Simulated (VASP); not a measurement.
## Ir: 7 runs along one coordinate

System: Ir (Fm-3m, 1 atom in the cell).
Method: Kohn-Sham DFT of a periodic cell, PBE, VASP PAW PBE potentials, recommended, no spin polarisation (VASP 6.6.1).

The 7 runs differ only in the geometry, by an even scaling of the cell at fixed fractional positions. The structure derives from an entry of the Crystallography Open Database.

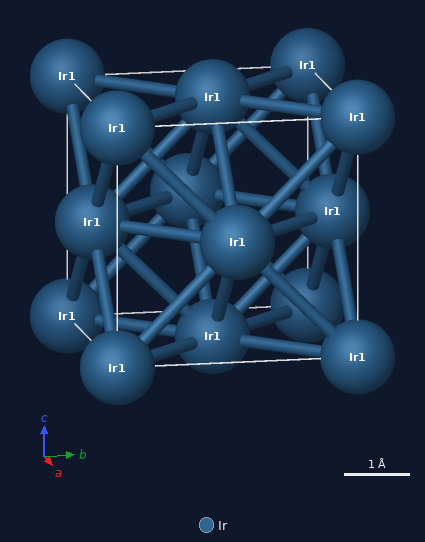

Figure 1. The structure of run 4 (ball-and-stick view of the cell 4 times as large as that of the calculation, set on its symmetry axes, seen slightly off an axis; atoms are numbered from 1 in the order of the input).

### INCAR of run 4
```
ALGO = Normal ; EDIFF = 1E-7
ENCUT = 520 ; GGA = PE
ISIF = 2 ; ISMEAR = -1
LASPH = T ; LCHARG = F
LREAL = F ; LWAVE = F
NBANDS = 10 ; NELM = 100
PREC = Accurate ; SIGMA = 0.05
```

### KPOINTS of run 4
```
k-points
0
Gamma
  12 12 12
```

### POSCAR of run 4
```
Ir
1.0
    0.0000000000      1.9156000000      1.9156000000
    1.9156000000      0.0000000000      1.9156000000
    1.9156000000      1.9156000000      0.0000000000
Ir
1
Direct
    0.0000000000      0.0000000000      0.0000000000
```

Command:
```bash
cat potpaw_PBE.64/Ir/POTCAR > POTCAR
mpirun -np 1 vasp_std > vasp.out
```

Lattice vectors (Å) and fractional positions of run 4:
```
   0.000000    1.915600    1.915600
   1.915600    0.000000    1.915600
   1.915600    1.915600    0.000000
Ir  0.000000  0.000000  0.000000
```

Run 2 has the same physical settings and fractional positions; its lattice vectors (Å) are:
```
   0.000000    1.889710    1.889710
   1.889710    0.000000    1.889710
   1.889710    1.889710    0.000000
```

### Results, with one run withheld

| run | volume per atom (Å³) | free energy per atom, from the lowest run given (meV) | pressure (GPa) |
| --- | --- | --- | --- |
| 1 | 13.215 | 150.73 | 41.34 |
| 2 | 13.496 | ? | ? |
| 3 | 13.778 | 43.38 | 20.51 |
| 4 | 14.059 | 15.04 | 11.81 |
| 5 | 14.340 | 1.12 | 4.07 |
| 6 | 14.621 | 0.00 | −2.80 |
| 7 | 14.902 | 10.23 | −8.89 |

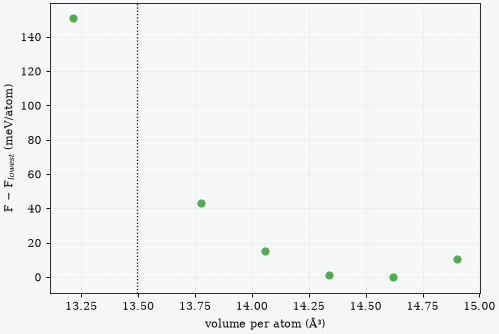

Figure 2. Free energy per atom of the runs given; the dotted line marks run 2.

What should run 2 give?

A cubic polynomial in V^(−2/3) (the Birch–Murnaghan form), fitted to the 6 runs given, misses them by at most 0.02 meV per atom. With x = V^(−2/3) − 0.17106 Å⁻², it reads F = 9.976 + 7519.9 x + 1.2989e+06 x² + 3.791e+06 x³ (meV per atom). At run 2 it gives 88.03 meV per atom, and the run itself gives 87.93. The slope of the fit gives a pressure −dF/dV of 30.37 GPa there, and the run prints 30.31 GPa. The two needn't agree exactly: the fit is approximate, and the printed stress carries an error of its own. The fit has its minimum at 14.506 Å³ per atom, where V d²F/dV² gives 351 GPa: the bulk modulus at this level, since symmetry fixes the shape and the positions.

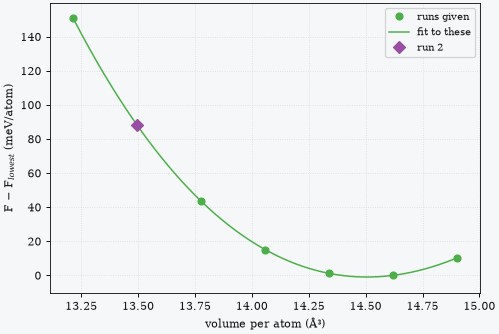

Figure 3. The fit and the withheld run.

### OSZICAR and lines of OUTCAR (run 2)
```
N       E                     dE             d eps       ncg     rms          rms(c)
DAV:   1     0.493459925566E+02    0.49346E+02   -0.43428E+03  1448   0.821E+02
DAV:   2    -0.843267081143E+01   -0.57779E+02   -0.55365E+02  1494   0.203E+02
DAV:   3    -0.930915912827E+01   -0.87649E+00   -0.87499E+00  1708   0.297E+01
DAV:   4    -0.931643462059E+01   -0.72755E-02   -0.72745E-02  1608   0.251E+00
DAV:   5    -0.931657609166E+01   -0.14147E-03   -0.14147E-03  1660   0.328E-01    0.173E+01
DAV:   6    -0.888320534063E+01    0.43337E+00   -0.66891E-01  1618   0.102E+01    0.739E+00
DAV:   7    -0.878728867878E+01    0.95917E-01   -0.26765E-01  1728   0.599E+00    0.143E+00
DAV:   8    -0.878574469364E+01    0.15440E-02   -0.20048E-03  1574   0.460E-01    0.123E+00
DAV:   9    -0.878081417782E+01    0.49305E-02   -0.32100E-03  1610   0.812E-01    0.416E-02
DAV:  10    -0.878080539246E+01    0.87854E-05   -0.30289E-05  2084   0.625E-02    0.352E-02
DAV:  11    -0.878080759387E+01   -0.22014E-05   -0.24956E-06  1588   0.172E-02    0.478E-03
DAV:  12    -0.878080758142E+01    0.12450E-07   -0.24736E-08   992   0.145E-03
   1 F= -.87808076E+01 E0= -.87786163E+01  d E =-.438252E-02
[... from OUTCAR:]
  free energy    TOTEN  =        -8.78080758 eV
  energy without entropy =       -8.77642506  energy(sigma->0) =       -8.77861632
 E-fermi :  11.2886     XC(G=0): -14.2709     alpha+bet :-16.4586
  free  energy   TOTEN  =        -8.7808075814 eV
  energy  without entropy=       -8.7764250624  energy(sigma->0) =       -8.77861632
```

Notes: Spin–orbit coupling is left out, which matters for Ir.

Wall-clock times: PBE single point, 9.6 s; PBE equation of state (6 runs), 9.6 to 16 s each. They ran on one MPI rank of AMD EPYC 7R13 (Zen 3). Each time covers all that its run computed. The hosts were shared, so the times are rough.
